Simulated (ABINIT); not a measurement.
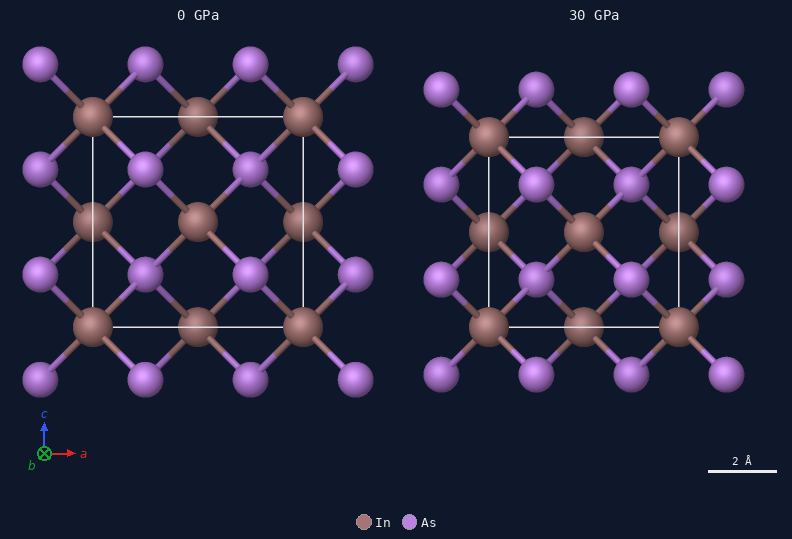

Solid InAs (set up in F-43m), relaxed (cell and atoms) at several target pressures. The picture shows the first and the last member. A ball-and-stick model of the conventional cell (4 times the calculation's cell), seen along the b axis. Lengths and directions refer to the drawn axes.

Computed with ABINIT 10.8.3: PBE, JTH PAW PBE v2.0. (plane-wave cutoff 598.7 eV; k-point mesh 8 × 8 × 8; occupations fermi-dirac; smearing width 0.05 eV; no spin polarisation)

```tsv
pressure (GPa)	volume (Å³/atom)	a (Å)
0	29.604	6.187
5	27.228	6.017
10	25.599	5.894
20	?	?
30	21.869	5.593
```

Fill in the missing row.

Answer. Murnaghan's form V = V₀(1 + B′P/B₀)^(−1/B′), with V₀ = 29.604 Å³ from the row at zero pressure, fits the other rows with B₀ = 50.4 GPa and B′ = 4.06 (largest miss 0.008 Å³). At 20 GPa it gives 29.604 × (1 + 4.06 × 20/50.4)^(−1/4.06) = 23.371 Å³ per atom. The calculation gives 23.378 Å³/atom (a = 5.719 Å). The estimate is 0.007 Å³/atom too low. From the first member to the last: As–In 2.679 → 2.422 Å.

The whole series:

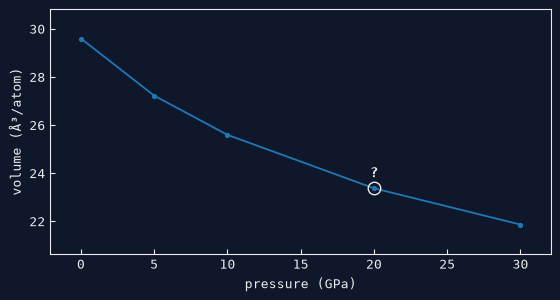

Whether another phase lies lower wasn't checked.

Timing: 5 timed runs behind this (PBE cell relaxation; inputs of 2 atoms) took 2.2 to 4 min of wall time each (median 3.1 min), on one thread of Arm Neoverse V1. Launch command: `abinit run.abi > log 2>&1`. The hosts were shared with other jobs, which can slow a run.
